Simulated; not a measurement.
**NaBH4: short molecular dynamics**

This session takes NaBH4 and sets out to run short molecular dynamics at set temperatures.

Method: DFT PBEsol, scalar-relativistic, plane waves, PAW.

### Step 1. The system as given

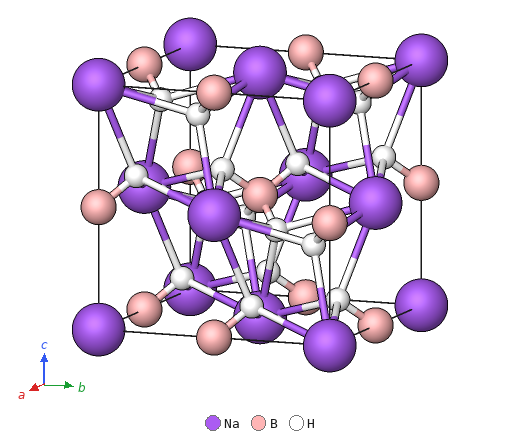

The starting structure, seen slightly off an axis (sodium purple, boron pink, hydrogen white). Atoms on the faces are drawn again on the opposite ones. The cell drawn here is the conventional one.

As a file:

```cif
data_structure
_symmetry_space_group_name_H-M 'F-43m'
_symmetry_Int_Tables_number 216
_cell_length_a 6.0383
_cell_length_b 6.0383
_cell_length_c 6.0383
_cell_angle_alpha 90.000
_cell_angle_beta 90.000
_cell_angle_gamma 90.000
_cell_volume 220.16
loop_
_atom_site_label
_atom_site_type_symbol
_atom_site_symmetry_multiplicity
_atom_site_Wyckoff_symbol
_atom_site_fract_x
_atom_site_fract_y
_atom_site_fract_z
_atom_site_occupancy
Na1 Na 4 a 0.00000 0.00000 0.00000 1
B1 B 4 b 0.50000 0.00000 0.00000 1
H1 H 16 e 0.38367 0.11633 0.11633 1
```

The structure comes from the Materials Project (structure only).

### Step 2. A first look at the start

input.yaml

```yaml
crystal:
  lattice:
    - [0.0, 3.01912878, 3.01912878]
    - [3.01912878, 0.0, 3.01912878]
    - [3.01912878, 3.01912878, 0.0]
  atoms:
    - { symbol: Na, position: [0.0, 0.0, 0.0] }
    - { symbol: B, position: [0.5, 0.5, 0.5] }
    - { symbol: H, position: [0.61632971, 0.15101087, 0.61632971] }
    - { symbol: H, position: [0.61632971, 0.61632971, 0.61632971] }
    - { symbol: H, position: [0.61632971, 0.61632971, 0.15101087] }
    - { symbol: H, position: [0.15101087, 0.61632971, 0.61632971] }
basis:
  ecutwfc: 420
kpoints:
  mp_grid: { grid: [6, 6, 6] }
hamiltonian:
  xc: pbesol
scf:
  occupations: { method: gaussian, width: 0.1 }
output:
  forces: true
  stress: true
  eigenvalues: true
```

The run is started by

```bash
$ dft run input.yaml --threads 4 --pin off --max-ram 5120MiB --backend cpu --events-out ev --progress --plain --runs-dir out
```

What it wrote (excerpt; [...] marks lines left out):

```text
Warning: RAYON_NUM_THREADS=4 ignored (pool sized by the plan → 4); use --threads N
[...]
Pseudopotentials: kind: paw
Pseudopotential: Na, paw, valence charge 9, recommended cutoff 420 eV (normal), Na.paw
Pseudopotential: B, paw, valence charge 3, recommended cutoff 420 eV (normal), B.paw
Pseudopotential: H, paw, valence charge 1, recommended cutoff 420 eV (normal), H.paw
Functional definition: PBEsol
[...]
Crystal: 6 atoms, lattice volume = 55.040 Å³
Basis set: ecut = 420 eV, 1067 PW (Γ), exchange–correlation on 60×60×60 points (8 copies of the dense FFT grid, shifted against one another)
Bands: 14, of which v1, the nominal top of the filled ones, is band 8 counted from 1 (7 counted from 0)
Symmetry: 24 space group operations
Space group: F-43m (ITA 216), of the structure as read, at distance tolerance 3.8e-5 Å
k-points: 16 of 216 (time reversal used)
[...]
SCF iter   1: F=—  HF=-1692.925098 eV  |F-HF|=—  |Δ(HF+E_count)|=         —  Δρ=8.24e-3  dr2=2.98e-2  ethr=1.77e-3  ⟨swp⟩=5.1  Hψ=1241  notcnv=0
[...]
SCF iter   6: F=-1692.915694 eV  HF=-1692.915694 eV  |F-HF|=2.37e-8  |Δ(HF+E_count)|=   6.96e-8  Δρ=8.69e-6  dr2=2.05e-8  ethr=6.25e-10  ⟨swp⟩=6.1  Hψ=958  notcnv=0
[...]
SCF converged after 6 iterations
Free energy (F): -1692.915694 eV
[...]
E sigma→0 (E₀):  -1692.915694 eV
Fermi energy:    2.112085 eV
[...]
--- Forces (eV/Å), atoms counted from 1 ---
  atom   1  Na    -0.00000000     0.00000000    -0.00000000
  atom   2  B      0.00000000    -0.00000000    -0.00000000
  atom   3  H     -0.14701651     0.14701651    -0.14701651
  atom   4  H      0.14701651     0.14701651     0.14701651
  atom   5  H     -0.14701651    -0.14701651     0.14701651
  atom   6  H      0.14701651    -0.14701651    -0.14701651
[...]
--- Stress (GPa, compression-positive) ---
        0.763451      -0.000000      -0.000000
       -0.000000       0.763451       0.000000
       -0.000000       0.000000       0.763451
  P = ⅓ Tr σ = 0.7635 GPa (7.635 kbar)
--- Band table (eV; the first three rows and the last of 16) ---
  k-point 0: bands = ["-49.9551", "-22.0309", "-22.0309", "-22.0309", "-8.0850", "-1.0828", "-1.0828", "-1.0828", "5.5311", "7.9064", "7.9064", "7.9064", "9.7537"]
[...]
```

Wall time 0.86 s (4 threads of an Arm CPU, shared host); peak memory 0.35 GiB.

No relaxation comes first: the listed cell is the starting point.

### Step 3. Reference: the perfect supercell

input.yaml

```yaml
crystal:
  lattice:
    - [0.0, 3.01912878, -3.01912878]
    - [6.03825756, 0.0, 0.0]
    - [-3.01912878, -6.03825756, -3.01912878]
  atoms:
    - { symbol: Na, position: [0.3333333333, 0.3333333333, 0.6666666667] }
    - { symbol: Na, position: [0.6666666667, 0.6666666667, 0.3333333333] }
    - { symbol: Na, position: [0.0, 0.0, 0.0] }
    - { symbol: B, position: [0.0, 0.5, 0.0] }
    - { symbol: B, position: [0.3333333333, 0.8333333333, 0.6666666667] }
    - { symbol: B, position: [0.6666666667, 0.1666666667, 0.3333333333] }
    - { symbol: H, position: [0.23265942, 0.38367029, 1.0] }
    - { symbol: H, position: [0.5659927533, 0.7170036233, 0.6666666667] }
    - { symbol: H, position: [0.8993260867, 0.0503369567, 0.3333333333] }
    - { symbol: H, position: [0.92244686, 0.53877657, 0.84489372] }
    - { symbol: H, position: [0.2557801933, 0.8721099033, 0.5115603867] }
    - { symbol: H, position: [0.5891135267, 0.2054432367, 0.1782270533] }
    - { symbol: H, position: [0.76734058, 0.38367029, 1.0] }
    - { symbol: H, position: [0.1006739133, 0.7170036233, 0.6666666667] }
    - { symbol: H, position: [0.4340072467, 0.0503369567, 0.3333333333] }
    - { symbol: H, position: [0.07755314, 0.69388285, 0.15510628] }
    - { symbol: H, position: [0.4108864733, 0.0272161833, 0.8217729467] }
    - { symbol: H, position: [0.7442198067, 0.3605495167, 0.4884396133] }
  symmetry: { detect: false }
basis:
  ecutwfc: 420
kpoints:
  mp_grid: { grid: [2, 2, 2], shift: [0.5, 0.5, 0.5] }
hamiltonian:
  xc: pbesol
scf:
  occupations: { method: gaussian, width: 0.1 }
output:
  forces: true
  stress: true
  eigenvalues: true
```

The run is started by

```bash
$ dft run input.yaml --threads 4 --pin off --max-ram 5120MiB --backend cpu --events-out ev --progress --plain --runs-dir out
```

What it wrote (excerpt; [...] marks lines left out):

```text
Warning: RAYON_NUM_THREADS=4 ignored (pool sized by the plan → 4); use --threads N
[...]
[... 5 set-up lines as earlier in the session ...]
[...]
Crystal: 18 atoms, lattice volume = 165.119 Å³
Basis set: ecut = 420 eV, 3213 PW (Γ), exchange–correlation on 60×90×100 points (8 copies of the dense FFT grid, shifted against one another)
Bands: 42, of which v1, the nominal top of the filled ones, is band 24 counted from 1 (23 counted from 0)
Symmetry: 1 space group operations
k-points: 4 of 8 (time reversal used)
[...]
SCF iter   1: F=—  HF=-5078.897540 eV  |F-HF|=—  |Δ(HF+E_count)|=         —  Δρ=8.68e-3  dr2=1.04e-1  ethr=1.77e-3  ⟨swp⟩=7.5  Hψ=831  notcnv=0  defer=6
[...]
SCF iter   7: F=-5078.864894 eV  HF=-5078.864894 eV  |F-HF|=1.85e-9  |Δ(HF+E_count)|=   7.49e-7  Δρ=2.26e-6  dr2=4.69e-9  ethr=2.08e-10  ⟨swp⟩=8.2  Hψ=554  notcnv=0
[...]
SCF converged after 7 iterations
Free energy (F): -5078.864894 eV
[...]
E sigma→0 (E₀):  -5078.864894 eV
Fermi energy:    2.306639 eV
[...]
--- Forces (eV/Å), atoms counted from 1 ---
  atom   1  Na     0.00024576     0.00005160    -0.00005069
  atom   2  Na     0.00024529     0.00005077    -0.00005112
  atom   3  Na     0.00024607     0.00005107    -0.00005100
  atom   4  B      0.08874083     0.00037491    -0.00037677
  atom   5  B      0.08874225     0.00037657    -0.00037447
  atom   6  B      0.08874340     0.00037397    -0.00037734
  atom   7  H     -0.18784470     0.17918499    -0.17918570
  atom   8  H     -0.18784298     0.17918378    -0.17918371
[...]
--- Stress (GPa, compression-positive) ---
        1.047466      -0.003896       0.003896
       -0.003896       0.391571       0.415811
        0.003896       0.415811       0.391572
  P = ⅓ Tr σ = 0.6102 GPa (6.102 kbar)
--- Band table (eV) ---
[...]
```

Wall time 1.5 s (4 threads of an Arm CPU, shared host); peak memory 0.45 GiB.

### Step 4. Dynamics at 2600 K

145 steps of 0.5 fs with a Langevin thermostat and barostat, velocities drawn for 2600 K, at 1.10 times the reference volume, target pressure 10 GPa.

Edit input.yaml of step 3 so:

```diff
@@ -2,5 +2,5 @@
   lattice:
-    - [0.0, 3.01912878, -3.01912878]
-    - [6.03825756, 0.0, 0.0]
-    - [-3.01912878, -6.03825756, -3.01912878]
+    - [0.0, 3.1165866056, -3.1165866056]
+    - [6.2331732112, 0.0, 0.0]
+    - [-3.1165866056, -6.2331732112, -3.1165866056]
   atoms:
@@ -24,3 +24,2 @@
     - { symbol: H, position: [0.7442198067, 0.3605495167, 0.4884396133] }
-  symmetry: { detect: false }
 basis:
@@ -32,3 +31,5 @@
 scf:
-  occupations: { method: gaussian, width: 0.1 }
+  occupations: { method: fermi_dirac, width: 0.2241 }
+  lower_state_search: "off"
+  convergence: { dr2_threshold: 1.0e-07 }
 output:
@@ -36,2 +37,10 @@
   stress: true
-  eigenvalues: true
+md:
+  timestep: 0.5
+  n_steps: 145
+  ensemble: npt_langevin
+  temperature: 2600.0
+  initial_velocities: maxwell_boltzmann
+  seed: 25568
+  friction: 0.005
+  pressure: 10.0
```

The run is started by

```bash
$ dft run input.yaml --threads 4 --pin off --max-ram 5120MiB --backend cpu --events-out ev --progress --plain --runs-dir out
```

What it wrote (excerpt; [...] marks lines left out):

```text
Warning: md: disabling space-group detection — thermal motion breaks the input geometry's symmetry, so no spatial operation reduces the k-mesh or symmetrises the density; time reversal is kept, so that k and −k are solved as one point where they differ and the mesh holds both, and exact [...]
Warning: md.ensemble: scf.convergence.dr2_threshold = 1e-7 eV (the SCF's general default) is looser than the 9e-8 eV advised for a trajectory that moves its cell on the stress, at its friction, temperature and timestep (5e-9 eV for each atom of the cell: 18). What an SCF threshold leaves [...]
Warning: RAYON_NUM_THREADS=4 ignored (pool sized by the plan → 4); use --threads N
band count auto-derived: 44 (N_el = 48.0; filled up to band 24; 42 by the electrons, moments and atoms)
[...]
[... 5 set-up lines as earlier in the session ...]
[...]
Crystal: 18 atoms, lattice volume = 181.631 Å³
[...]
k-points: 4 of 8 (time reversal used)
[...]
SCF iter   1: F=—  HF=-5078.727729 eV  |F-HF|=—  |Δ(HF+E_count)|=         —  Δρ=8.13e-3  dr2=9.73e-2  ethr=1.77e-3  ⟨swp⟩=8.8  Hψ=910  notcnv=0
[...]
md step     0: t =     0.00 fs  T =  2455.6 K  F+E_penalty+E_count = -5078.69643709 eV  E_kin = 5.713292 eV  conserved = -5062.81216499 eV  P_inst = -0.2227 GPa  V = 181.6305 Å³  selection 1  (7 SCF iters)
[...]
md step     5: t =     2.50 fs  T =  2009.3 K  F+E_penalty+E_count = -5077.31137152 eV  E_kin = 4.674887 eV  conserved = -5062.80079484 eV  P_inst = 2.7457 GPa  V = 181.5590 Å³  selection 1  (4 SCF iters)
[...]
md step    10: t =     5.00 fs  T =  1474.8 K  F+E_penalty+E_count = -5076.32965208 eV  E_kin = 3.431483 eV  conserved = -5062.80214447 eV  P_inst = 1.1526 GPa  V = 181.3773 Å³  selection 1  (6 SCF iters)
[...]
md step    15: t =     7.50 fs  T =  1453.3 K  F+E_penalty+E_count = -5076.25644016 eV  E_kin = 3.381325 eV  conserved = -5062.80447311 eV  P_inst = -1.6638 GPa  V = 181.1262 Å³  selection 1  (4 SCF iters)
[...]
md step    19: t =     9.50 fs  T =  1259.3 K  F+E_penalty+E_count = -5075.94035968 eV  E_kin = 2.930082 eV  conserved = -5062.80069991 eV  P_inst = -1.9303 GPa  V = 180.7776 Å³  selection 1  (4 SCF iters)
md step    20: t =    10.00 fs  T =  1267.1 K  F+E_penalty+E_count = -5075.90847466 eV  E_kin = 2.948092 eV  conserved = -5062.80043723 eV  P_inst = -1.7111 GPa  V = 180.6779 Å³  selection 1  (6 SCF iters)
```

(Continued in part 2 of 2.)
